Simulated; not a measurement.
Consider AlCu.

Input file:

```
crystal:
  lattice:
    - [-2.0638061386, 2.0293397829, -5.6173274218]
    - [0.0, 4.0586795658, 0.0]
    - [9.8802213107, 2.0293397829, -5.5907004316]
  atoms:
    - { symbol: Al, position: [0.75, 0.75, 0.75] }
    - { symbol: Al, position: [0.25, 0.25, 0.25] }
    - { symbol: Al, position: [0.9193276433, 0.9254243627, 0.2298236314] }
    - { symbol: Al, position: [0.4193276433, 0.4254243627, 0.7298236314] }
    - { symbol: Al, position: [0.5806723567, 0.5745756373, 0.2701763686] }
    - { symbol: Al, position: [0.0806723567, 0.0745756373, 0.7701763686] }
    - { symbol: Al, position: [0.7416016096, 0.8806526483, 0.4970930939] }
    - { symbol: Al, position: [0.2416016096, 0.3806526483, 0.9970930939] }
    - { symbol: Al, position: [0.7583983904, 0.6193473517, 0.0029069061] }
    - { symbol: Al, position: [0.2583983904, 0.1193473517, 0.5029069061] }
    - { symbol: Cu, position: [0.0, 0.0, 0.0] }
    - { symbol: Cu, position: [0.5, 0.5, 0.5] }
    - { symbol: Cu, position: [0.1033634645, 0.6385124511, 0.6196116333] }
    - { symbol: Cu, position: [0.6033634645, 0.1385124511, 0.1196116333] }
    - { symbol: Cu, position: [0.3966365355, 0.8614875489, 0.8803883667] }
    - { symbol: Cu, position: [0.8966365355, 0.3614875489, 0.3803883667] }
    - { symbol: Cu, position: [0.1672698604, 0.7232138321, 0.3863024754] }
    - { symbol: Cu, position: [0.6672698604, 0.2232138321, 0.8863024754] }
    - { symbol: Cu, position: [0.3327301396, 0.7767861679, 0.1136975246] }
    - { symbol: Cu, position: [0.8327301396, 0.2767861679, 0.6136975246] }
basis:
  ecutwfc: 420
kpoints:
  mp_grid: { grid: [7, 10, 4] }
hamiltonian:
  xc: pbesol
scf:
  occupations: { method: gaussian, width: 0.15 }
output:
  forces: true
  stress: true
  eigenvalues: true
  write_density: true
  write_potential: true
  elf: true
  volumetric_format: npy
```

Command:

```sh
dft run input.yaml --threads 2 --pin off --max-ram 5120MiB --backend cpu --events-out ev --progress --plain --runs-dir out
```

Space group C2/m; computed without spin polarisation.

Computed with an electronic-structure code, DFT PBEsol, scalar-relativistic, plane waves, PAW.

What can the converged valence pseudo-density and electron localisation function tell about the bonding?

Al–Cu (2.38 Å): ρ is about 0.36 e/Å³ halfway; the ELF is about 0.45 at the midpoint.
Cu–Cu (2.54 Å): ρ is about 0.31 e/Å³ halfway; the ELF is about 0.30 at the midpoint; no localised pair shows between them.

Does the calculation make it a metal, or give it a gap?

It has no gap at the Fermi level in this calculation.

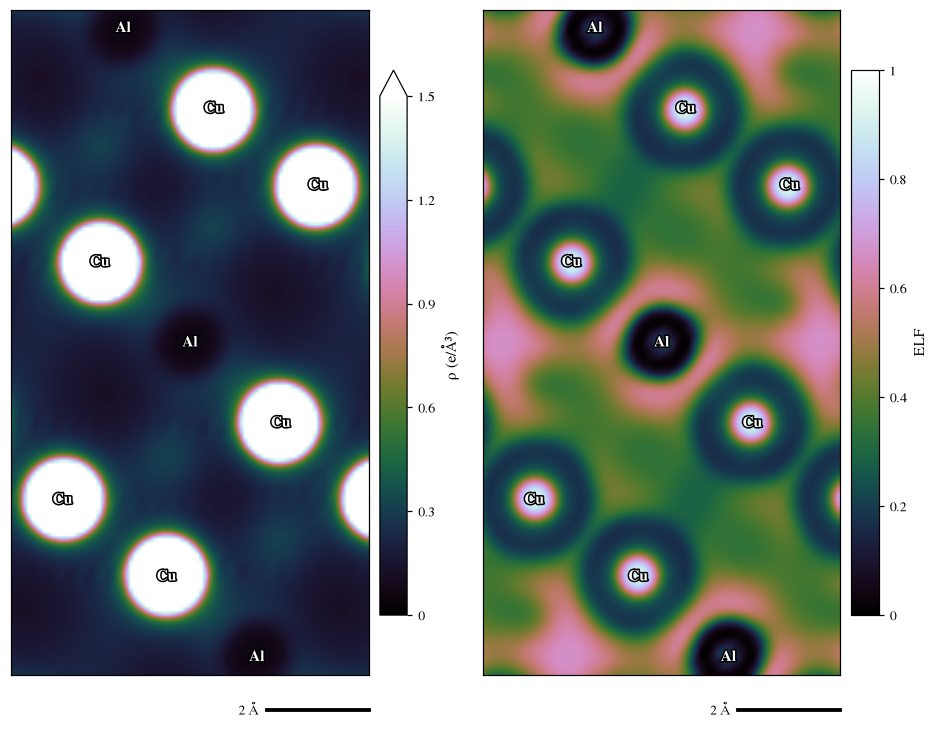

Computed valence pseudo-density and electron localisation function on the (011̄) plane of the calculation cell, in this order. 

In a PAW calculation such maps are meaningful between the atoms, not at the nuclei.

Time and hardware: the PBEsol single point behind this (20 atoms in its input) took 3 min of wall time on 2 threads of AMD EPYC 7B13 (Zen 3), with a peak memory of 3.1 GiB. The host was shared, and the program was a development build.
